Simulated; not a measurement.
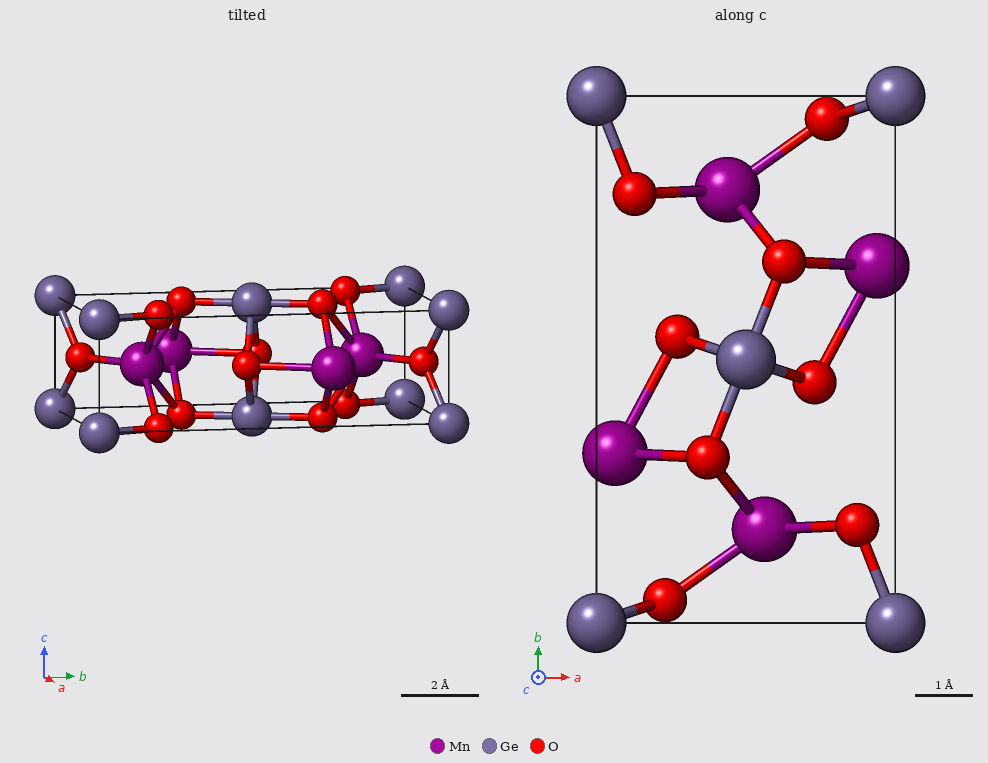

View slightly off an axis and along the c axis, drawn as a ball-and-stick model. The edges of the conventional unit cell are marked. Cell: a = 5.29 Å, b = 9.33 Å, c = 2.97 Å, α = 90.00°, β = 90.00°, γ = 90.00°.

Note that this is a structure as deposited in the Crystallography Open Database, scaled to 101.8 % of the listed volume, and that it hasn't been relaxed. It went into a calculation with the program.

Summary of the structure:

The stoichiometry is Mn$_{2}$GeO$_{4}$. The space group is Pbam (No. 55); the lattice is primitive orthorhombic. It has 14 atoms to the cell (4 Mn, 2 Ge, 8 O). Mn bonds to six O in a distorted trigonal prismatic arrangement at about 2.2 to 2.3 Å. About every Ge there are six O in a distorted octahedral arrangement at about 1.9 to 2.0 Å. O takes two kinds of site: 4h with two Mn and two Ge (about 2.2 to 2.3 Å to Mn, 2.0 Å to Ge); 4g with four Mn and one Ge (about 2.2 Å to Mn, 1.9 Å to Ge). Some metal-metal contacts may not be counted. The bonds build a three-dimensional framework.

Run with DFT, PAW plane waves, PBE+U and these settings: a 420 eV plane-wave basis, k-points on a 4×2×6 grid, Methfessel-Paxton smearing of 0.033 eV, U_eff = 2.19 eV on Mn d, collinear spins.

Which atoms carry magnetic moments in this run, and how do they order?

The state reached is antiferromagnetic. Sizes: Mn 4.1 μB; net moment 0.0 μB in the run's cell of 14 atoms.

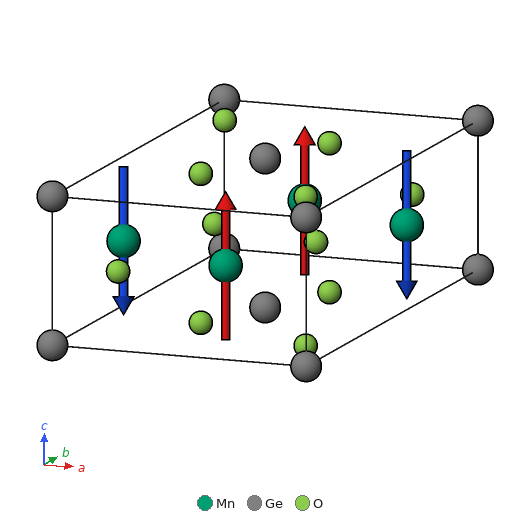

Site moments above 0.25 μB as arrows, small induced ones on non-metal atoms left out (red along the largest or up, blue against, purple across). The run's cell of 14 atoms is drawn.

Is the electronic structure metallic or gapped?

A semiconductor at this level, with a gap of 1.49 eV on the k-mesh.

How are the electrons shared out in a Bader analysis?

Mn +1.45 e; Ge +2.37 e; O -1.32 e.

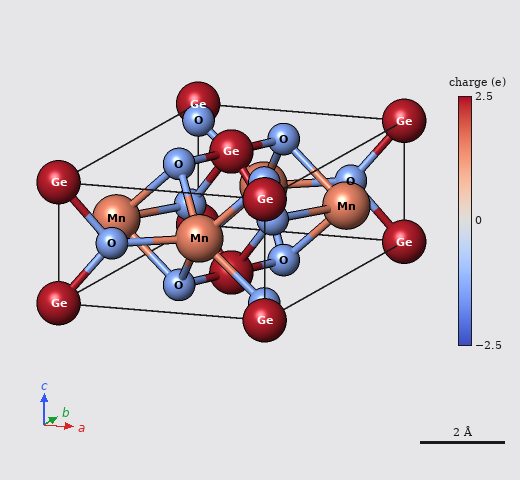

The atoms coloured by those charges. The run's cell of 14 atoms is drawn.

Are forces and stress small enough to call this relaxed?

No. The largest force is 0.53 eV/Å, on O. The pressure is 4.4 GPa, so the cell would expand.

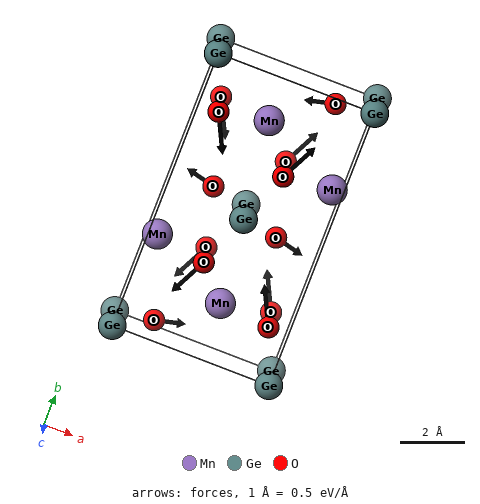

The forces as arrows. The run's cell of 14 atoms is drawn.
